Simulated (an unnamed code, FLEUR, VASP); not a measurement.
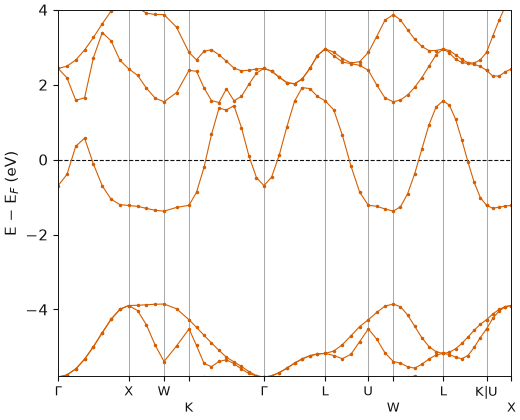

Band structure. Energies are counted from the Fermi level. The path has few k points, so lines between them are rough.

### Which of these calculations gave it?
A. zincblende HfN, space group F-43m, 2 atoms in the primitive cell (cubic a = 4.910 Å); SCAN
B. zincblende BeS, space group F-43m (No. 216), 2 atoms in the primitive cell (cubic a = 4.850 Å); PBE0
C. NbW, space group Cmmm (No. 65), 2 atoms in the primitive cell (a = 2.79 Å, b = 2.79 Å, c = 4.60 Å, α = 90.00°, β = 90.00°, γ = 109.14°); PBEsol

A. A metal: bands cross the Fermi level along this path. At U the nearest levels lie 1.22 eV below and 2.38 eV above the Fermi level. A face-centred cubic lattice: the path Γ–X–W–K–Γ–L–U–W–L–K|U–X runs through the special points of its Brillouin zone.

Level of theory: SCAN, all-electron, no spin polarisation, no spin-orbit coupling, 9×9×9 k mesh, Fermi-Dirac smearing of 0.05 eV; code FLEUR.

The meta-GGA is that of a development version, with a GGA for the radial functions and cores and without core tails. Spin-orbit coupling is left out, which matters for Hf. The usual form of HfN is rocksalt. Bands are joined in order of energy, so crossings between the computed points show as kinks or gaps.

Wall time with 2 atoms in the input: PBEsol band structure in the unnamed code, 99 s on one thread of Arm Neoverse N1. The hosts were shared, so the times are rough. One program was a development build of the unnamed code.
